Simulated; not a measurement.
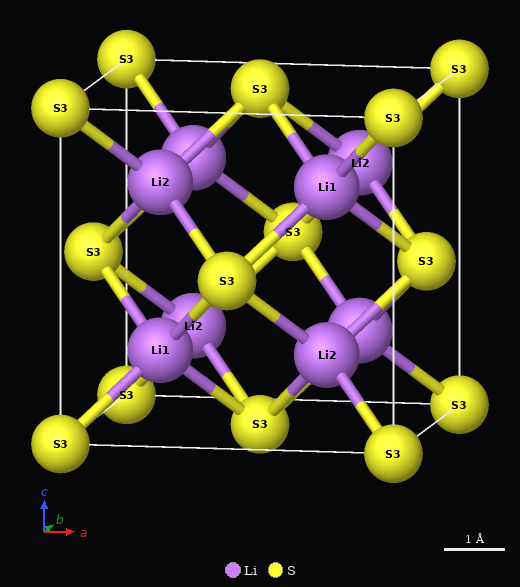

Reference structure: a symmetric starting cell of Li$_{2}$S. Style: ball-and-stick. Shown: the conventional cell (4 times the calculation's cell), slightly off an axis. Lengths and directions refer to the drawn axes.

Method: DFT PBE, scalar-relativistic, plane waves, PAW. (plane-wave cutoff 420 eV; k-point mesh 8 × 8 × 8; occupations gaussian; smearing width 0.02 eV; no spin polarisation)

The variant: All lengths are scaled by −2.7 % (volume −7.8 %), the atoms keeping their fractional coordinates. No relaxation follows. The starting cell wasn't computed here and needn't be at equilibrium, so the pressure needn't be due to the change alone.

Input file:
```yaml
crystal:
  lattice:
    - [0.0, 2.77796944, 2.77796944]
    - [2.77796944, 0.0, 2.77796944]
    - [2.77796944, 2.77796944, 0.0]
  atoms:
    - { symbol: Li, position: [0.25, 0.25, 0.25] }
    - { symbol: Li, position: [0.75, 0.75, 0.75] }
    - { symbol: S, position: [0.0, 0.0, 0.0] }
basis:
  ecutwfc: 420
kpoints:
  mp_grid: { grid: [8, 8, 8] }
hamiltonian:
  xc: pbe
scf:
  occupations: { method: gaussian, width: 0.02 }
output:
  forces: true
  stress: true
  eigenvalues: true
  populations: true
```

Command:
```bash
dft run input.yaml --threads 1 --pin off --max-ram 1331MiB --backend cpu --events-out ev --progress --plain --runs-dir out
```

**What does the calculation give for the changed structure?**

The pressure is 3.8 GPa (not all of it need come from the change, since the unchanged cell can be under pressure at this level too). All forces vanish by symmetry. Near-neighbour distances before and after: Li–S 2.472 → 2.406 Å. The space group stays Fm-3m (No. 225).

The changed structure in the same view:

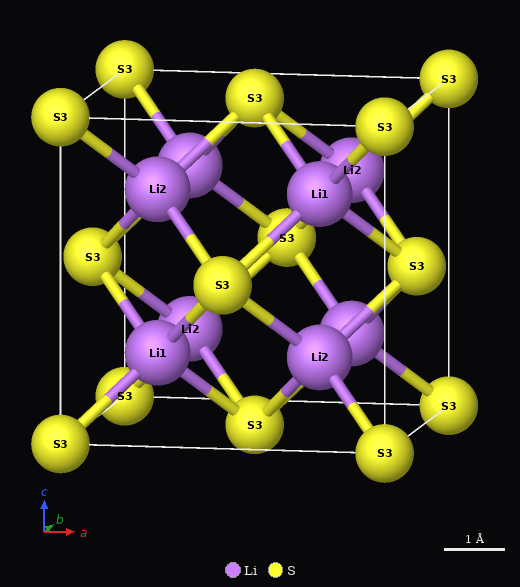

Timing: the PBE single point behind this (3 atoms in its input) took 2.8 s (wall time) on one thread (processor not recorded). The program was a development build.
